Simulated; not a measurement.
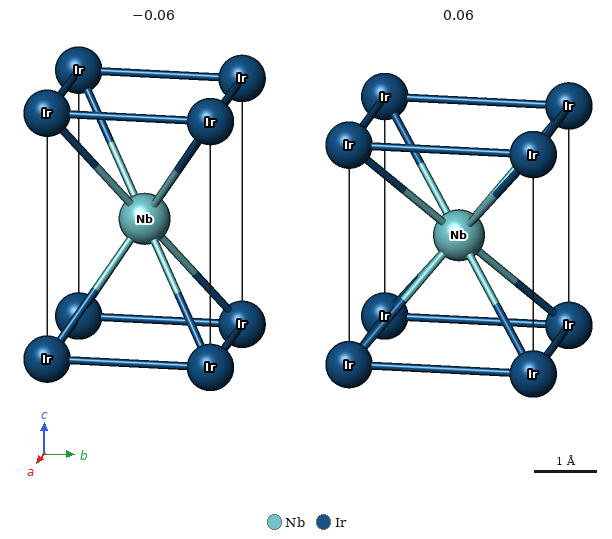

Crystalline NbIr (set up in P4/mmm), under biaxial strain in the a–b plane (c relaxed, atoms fixed by symmetry), with energies (extrapolated to zero smearing) counted from the relaxed crystal, which is the row at zero. The picture shows the first and the last member. The picture is a ball-and-stick view of the cell of the calculation, seen slightly off an axis.

Computed with an electronic-structure code: DFT PBE, scalar-relativistic, plane waves, PAW. Set-up: plane-wave cutoff 420 eV; k-point mesh 14 × 14 × 12; occupations gaussian; smearing width 0.1 eV; no spin polarisation; force threshold 0.008 eV/Å.

| strain | energy (meV/atom) | a (Å) | c (Å) |
| --- | --- | --- | --- |
| −0.06 | 147.26 | 2.701 | 4.138 |
| −0.04 | 62.03 | 2.759 | 4.054 |
| −0.02 | 16.29 | 2.816 | 3.968 |
| 0.0 | 0.00 | 2.874 | 3.890 |
| 0.02 | 15.65 | 2.931 | 3.823 |
| 0.04 | ? | ? | ? |
| 0.06 | 122.40 | 3.046 | 3.693 |

One row is withheld. What does the calculation give there?

Answer. A parabola through three neighbouring rows (0.0, 0.02, 0.06) gives, with Lagrange weights, (−0.3333)(0.00) + (1.0000)(15.65) + (0.3333)(122.40) = 56.45 meV/atom. The calculation gives 57.60 meV/atom (a = 2.989 Å, c = 3.753 Å). The estimate is 1.15 meV/atom too low. From the first member to the last: Ir–Ir 2.701 → 3.046 Å, Nb–Nb 2.701 → 3.046 Å, Ir–Nb 2.816 → 2.837 Å.

The whole series:

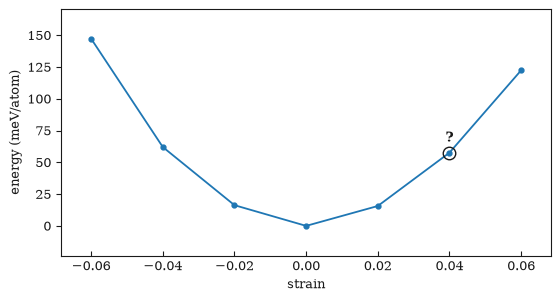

Wall time of the runs with 2 atoms in the input, where recorded: PBE single point, 9.4 s; PBE cell relaxation (6 runs), 45 to 56 s each. They ran on one thread (processor not recorded). Launch command of the longest: `dft run input.yaml --threads 1 --pin off --max-ram 1331MiB --backend cpu --events-out ev --progress --plain --runs-dir out`. Each time covers all that its run computed. The program was a development build.
